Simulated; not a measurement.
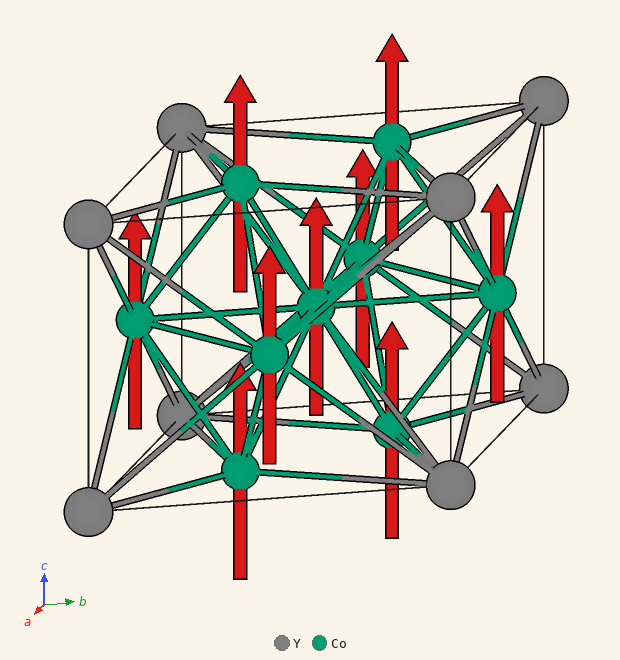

Ball-and-stick drawing of the structure, looking slightly off an axis. The lines enclose the simulation cell; boundary atoms appear with their images. Arrows are the site magnetic moments above 0.25 μB; longer means larger, and red and blue are up and down (without spin-orbit coupling the axis itself is arbitrary).

This is the state reached for YCo5. The calculation used an electronic-structure code, DFT PBEsol, scalar-relativistic, plane waves, PAW, with a plane-wave cutoff of 420 eV, a 12×12×10 mesh of k-points, Gaussian smearing of 0.1 eV, collinear spins.

**What do the arrows say about the order?**

Parallel main moments (within this cell). Site moments: 5 Co +1.6 μB. The net spin moment of the whole cell is 7.3 μB, including what lies between the atoms and on sites without an arrow.

Origin of the cell: a structure based on an entry of the Crystallography Open Database. It was relaxed at fixed volume with DFT PBEsol, scalar-relativistic, plane waves, PAW.

At this level of theory the run's own cell isn't at rest (stretched, at -13 GPa), so its distances can differ from those at equilibrium, the more so the softer the solid, and its magnetic state may change on relaxation.

A run of the PBEsol fixed-volume relaxation behind this (6 atoms in its input) took 99 s of wall time on 2 threads of Intel Xeon 6975P-C (Granite Rapids), with a peak memory of 1.2 GiB. Command: `dft run input.yaml --threads 2 --pin off --max-ram 5120MiB --backend cpu --events-out ev --progress --plain --runs-dir out`. The host was shared, and the program was a development build.
